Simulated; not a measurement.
Start from this file.

```yaml
crystal:
  lattice:
    - [4.27307, 0.00000, 0.00000]
    - [0.00000, 4.27307, 0.00000]
    - [0.00000, 0.00000, 4.27307]
  atoms:
    - { symbol: Ta, position: [0.50000, 0.00000, 0.00000] }
    - { symbol: N, position: [0.00000, 0.00000, 0.00000] }
    - { symbol: Ta, position: [0.50000, 0.50000, 0.50000] }
    - { symbol: N, position: [0.00000, 0.50000, 0.50000] }
    - { symbol: Ta, position: [0.00000, 0.00000, 0.50000] }
    - { symbol: N, position: [0.50000, 0.00000, 0.50000] }
    - { symbol: Ta, position: [0.00000, 0.50000, 0.00000] }
    - { symbol: N, position: [0.50000, 0.50000, 0.00000] }
```

Question: What crystal do these data define?

Answer: The material is TaN. The structure has Fm-3m (No. 225) symmetry and a face-centred cubic lattice. Among the common structure types it is rock salt (NaCl type). It has 8 atoms to the cell (4 Ta, 4 N). Around each Ta lie twelve Ta and six N (3.02 Å to Ta, 2.14 Å to N). N is linked to six Ta in an octahedral arrangement at 2.14 Å. The bonds build a three-dimensional framework.

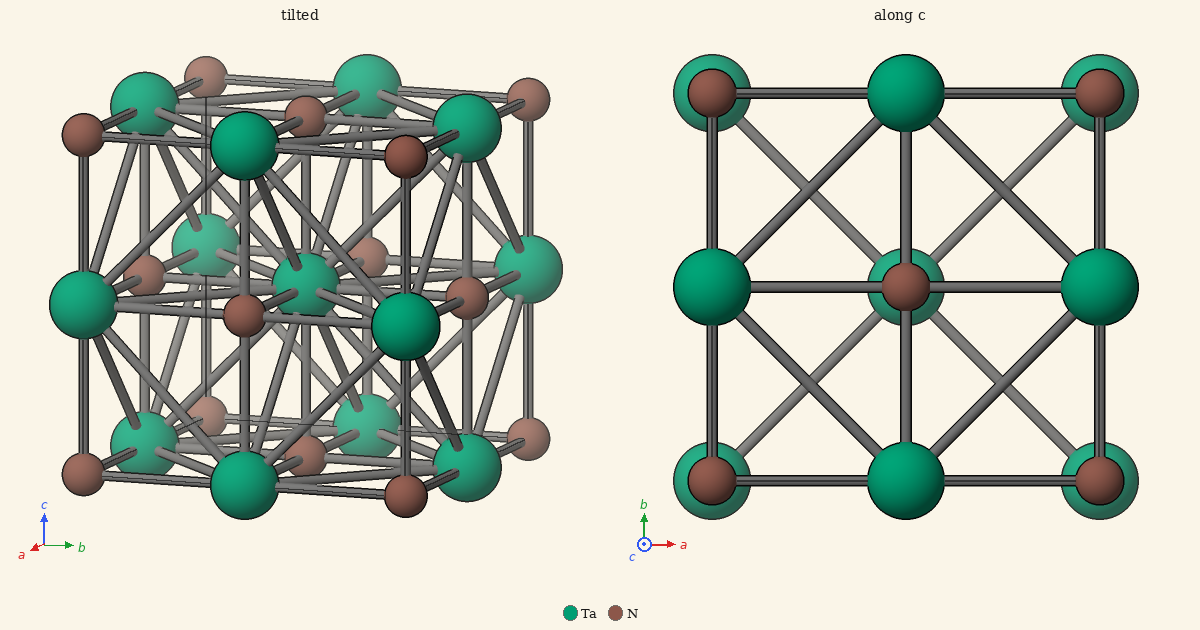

Structure drawing (ball-and-stick), viewed slightly off an axis and along the c axis. Atoms at the boundary of the conventional unit cell (the box) are drawn once for each face, edge or corner they touch. Colours: tantalum teal, nitrogen brown.

The structure comes from a structure as deposited in the Crystallography Open Database. It was relaxed with DFT PBEsol, scalar-relativistic, plane waves, PAW under a constraint or pressure on the cell, so some stress remains.

At this level of theory the cell isn't at rest (compressed, at 30 GPa), so its distances can differ from those at equilibrium, the more so the softer the solid.

The PBEsol cell relaxation behind this (2 atoms in its input) took 16 s of wall time on one thread of Intel Xeon Gold 6455B (Sapphire Rapids), with a peak memory of 0.45 GiB. Launch command: `dft run input.yaml --threads 1 --pin off --max-ram 3072MiB --backend cpu --events-out ev --progress --plain --runs-dir out`. The host was shared, so the time is rough. The program was a development build.
